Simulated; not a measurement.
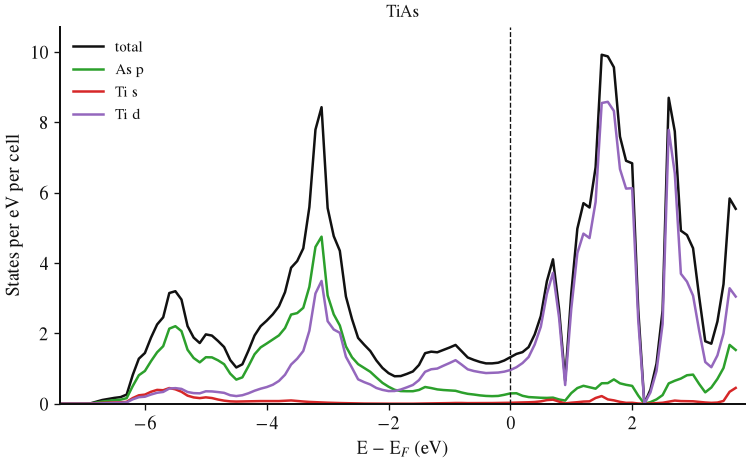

Density of states. Energies are counted from the Fermi level. The partial curves are projected on Löwdin-orthogonalised atomic shells.

The input:

```yaml
crystal:
  lattice:
    - [3.6801875022, 0.0, 0.0]
    - [-1.8400937511, 3.1871358676, 0.0]
    - [0.0, 0.0, 6.02366704]
  atoms:
    - { symbol: As, position: [0.3333333333, 0.6666666667, 0.25] }
    - { symbol: As, position: [0.6666666667, 0.3333333333, 0.75] }
    - { symbol: Ti, position: [0.0, 0.0, 0.0] }
    - { symbol: Ti, position: [0.0, 0.0, 0.5] }
hamiltonian:
  xc: r2scan
  pseudopotentials: { kind: paw }
  hubbard: { sites: [{ species: Ti, l: d, u_eff: 5.0 }] }
kpoints:
  mp_grid: { grid: [8, 8, 5] }
scf:
  occupations: { method: fermi_dirac, width: 0.05 }
  n_extra_bands: 10
output:
  forces: true
  stress: true
  eigenvalues: true
  dos: { projected: true, de: 0.05, nscf_kmesh: { grid: [12, 12, 8] } }
```

System: NiAs-type TiAs, space group P6_3/mmc, 4 atoms in the cell.

Computed with an electronic-structure code: r2SCAN, Ti d U = 5 eV, built-in PAW, no spin polarisation, no spin-orbit coupling, 8×8×5 k mesh in the self-consistent step, 500 eV cutoff, Fermi-Dirac smearing of 0.05 eV.

> Metal or insulator, and how many states lie at the Fermi level?

It is a metal. The density of states at the Fermi level is about 1.3 per eV and cell (mean within 0.25 eV), or 0.33 per atom.

> What carries the states at the Fermi level?

By projected weight, the states within 0.3 eV of the Fermi level are Ti d (78 %) and As p (19 %).

The density of states comes from the program's own step for it, whose mesh and broadening can differ from those of the self-consistent step. U without spin polarisation on a metal has little footing. The U is typed as a test and isn't derived for this compound. Spin-orbit coupling is left out, which matters for As. The PAW data sets were made with another functional. The k mesh is thin for a metal, so its Fermi level is uncertain. The cell is at 8 GPa in this functional. The cell is a database's computed one.

Timing: the run behind this (4 atoms in its input) took 16 s (wall time) on 2 threads of Arm Neoverse V1, with a peak memory of 0.63 GiB. Launch command: `dft run input.yaml --threads 2 --pin off --max-ram 5632MiB --backend cpu --events-out ev --progress --plain --runs-dir out`. The host was shared, and the program was a development build.
